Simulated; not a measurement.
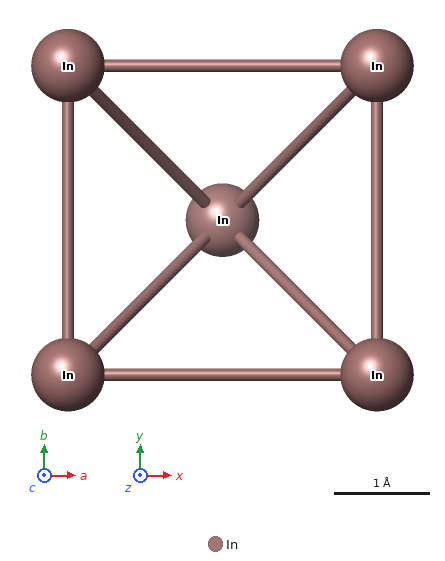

A scan of a crystal of In (I4/mmm): the cell is strained along y alone, with the atoms kept at their fractional coordinates. x, y and z are the Cartesian axes of the input. The picture shows the reference cell. The picture is a ball-and-stick view of the conventional cell (2 times the calculation's cell), seen along the c axis. Lengths and directions refer to the drawn axes.

Theory: DFT PBEsol, scalar-relativistic, plane waves, PAW. Settings: plane-wave cutoff 420 eV; k-point mesh 20 × 20 × 20; occupations gaussian; smearing width 0.15 eV; no spin polarisation. Energies (free energies at the smearing named) are counted from the cell as listed in its source, which wasn't relaxed.

The input:
```yaml
crystal:
  lattice:
    - [-1.62615, 1.62615, 2.47395]
    - [1.62615, -1.62615, 2.47395]
    - [1.62615, 1.62615, -2.47395]
  atoms:
    - { symbol: In, position: [0.0, 0.0, 0.0] }
basis:
  ecutwfc: 420
kpoints:
  mp_grid: { grid: [20, 20, 20] }
hamiltonian:
  xc: pbesol
scf:
  occupations: { method: gaussian, width: 0.15 }
output:
  forces: true
  stress: true
  eigenvalues: true
  write_density: true
  write_potential: true
  elf: true
  volumetric_format: npy
```

Command:
```bash
dft run input.yaml --threads 1 --pin off --max-ram 2560MiB --backend cpu --events-out ev --progress --plain --runs-dir out
```

> What energies does the calculation give (the strain: −0.040, −0.030, −0.020, −0.010, 0.000, 0.010, 0.020, 0.030, 0.035, 0.040)?

```tsv
strain	ΔE (meV/atom)
−0.040	1.4
−0.030	−0.5
−0.020	−1.2
−0.010	−1.0
0.000	0.0
0.010	1.8
0.020	4.3
0.030	7.6
0.035	9.5
0.040	11.6
```

Of the computed points the lowest is at the strain −0.02, −1.2 meV/atom. The unrelaxed reference is under a pressure of −0.9 GPa, which tilts the curve. The distortion takes the space group from I4/mmm to Immm. At the strain −0.04 the cell of the drawing goes b 3.252 → 3.122 Å.

As a plot:

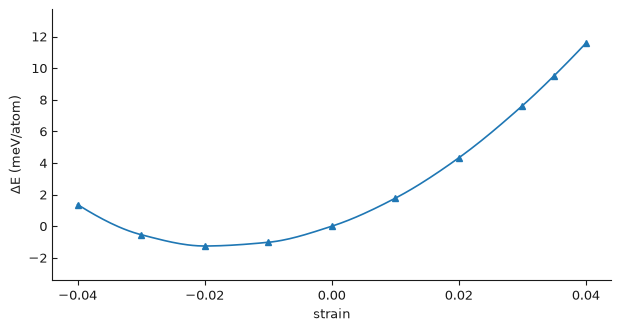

Time and hardware: 10 of the runs behind this (PBEsol single point) needed 10 to 17 s of wall time each (median 13 s), on one thread of Intel Xeon Platinum 8488C (Sapphire Rapids). The hosts were shared with other jobs. The program was a development build.
